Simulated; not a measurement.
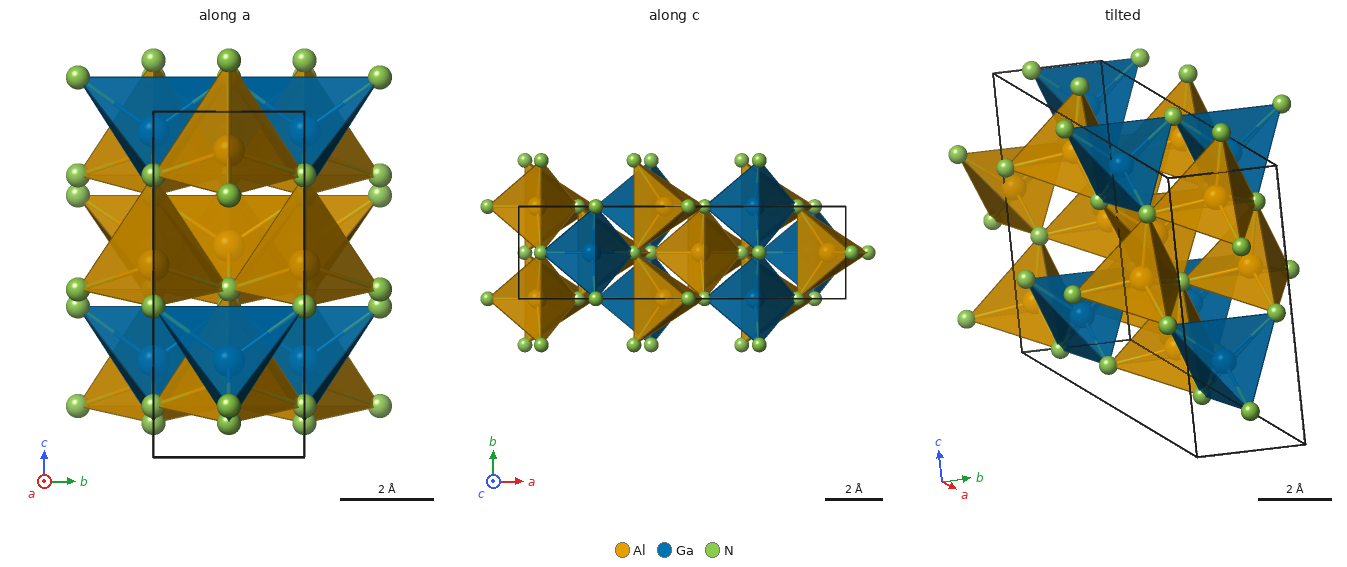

The figure gives a polyhedral picture of the atoms, viewed along the a axis, along the c axis and slightly off an axis. The parallelepiped is the conventional unit cell. Some neighbours outside the box are added.

In words:

The structure is one of Al₂GaN₃. Space group: Cm (No. 8). Lattice: base-centred monoclinic. Cell content: 8 Al, 4 Ga, 12 N, that is 4 formula units. The polyhedra are AlN4 tetrahedra and GaN4 tetrahedra; they share corners. The neighbours of Al are four N in a tetrahedral arrangement at about 2.0 Å. The coordination shell of Ga holds four N in a tetrahedral arrangement at about 2.0 Å. Counting atoms within bonding range gives coordination numbers of N 4. The bonds build a three-dimensional framework.

The cell started as a structure listed in the Materials Project. Later steps of the study changed the cell or its atoms. The atoms were relaxed in a fixed cell with DFT r2SCAN, scalar-relativistic, plane waves, PAW.

At this level of theory the run's own cell isn't at rest (stretched, at -19 GPa), so its distances can differ from those at equilibrium, the more so the softer the solid.

Time and hardware: the r2SCAN relaxation behind this (12 atoms in its input) took 4.7 min of wall time on 2 threads of Intel Xeon at 2.5 GHz (Skylake/Cascade Lake), with a peak memory of 1.2 GiB. The command was `dft run input.yaml --threads 2 --pin off --max-ram 5120MiB --backend cpu --events-out ev --progress --plain --runs-dir out`. The host was shared, and the program was a development build.
